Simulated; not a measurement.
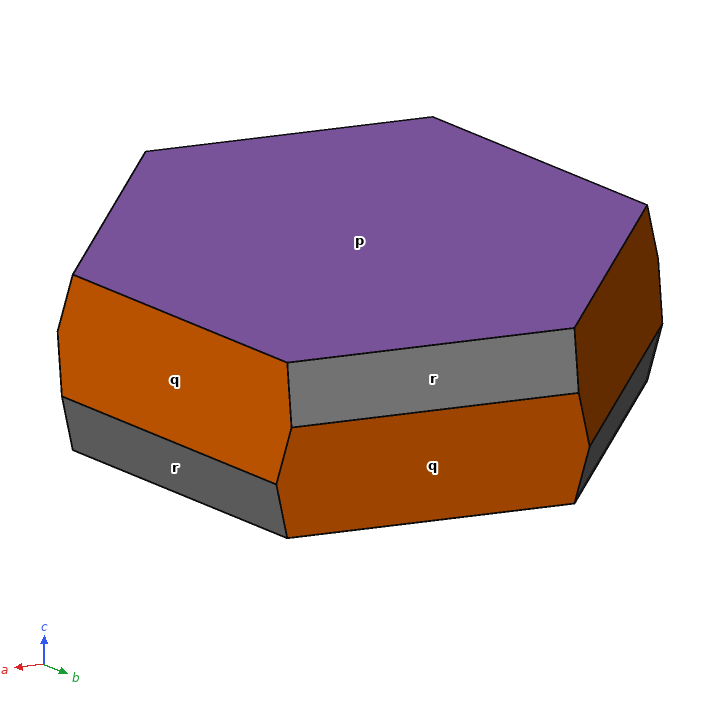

BFDH (Bravais–Friedel–Donnay–Harker) growth shape, computed from the cell and space group alone: each face lies at a distance from the centre proportional to 1/d(hkl), with d taken for the first order that the space group does not extinguish. It ignores bonding, solvent and kinetics. Faces of one form share a colour. Cell of Sb2Te3: space group R-3m (No. 166), a = 4.264 Å, b = 4.264 Å, c = 30.458 Å, α = 90.00°, β = 90.00°, γ = 120.00°. Source: a calculation's input that goes back to an entry of the Crystallography Open Database (an earlier step may have relaxed or displaced it). Forms under 0.4 % of the area are left out.

Index the forms that can be seen.

purple (p): {003} (d = 10.15 Å, 56 % of the area); orange (q): {101} (d = 3.67 Å, 30 % of the area); grey (r): {012} (d = 3.59 Å, 14 % of the area).

Run time: the run behind this (5 atoms in its input) took 2.6 min of wall time on 2 threads of Arm Neoverse V2, with a peak memory of 1.3 GiB. The host was shared with other jobs. The program was a development build.
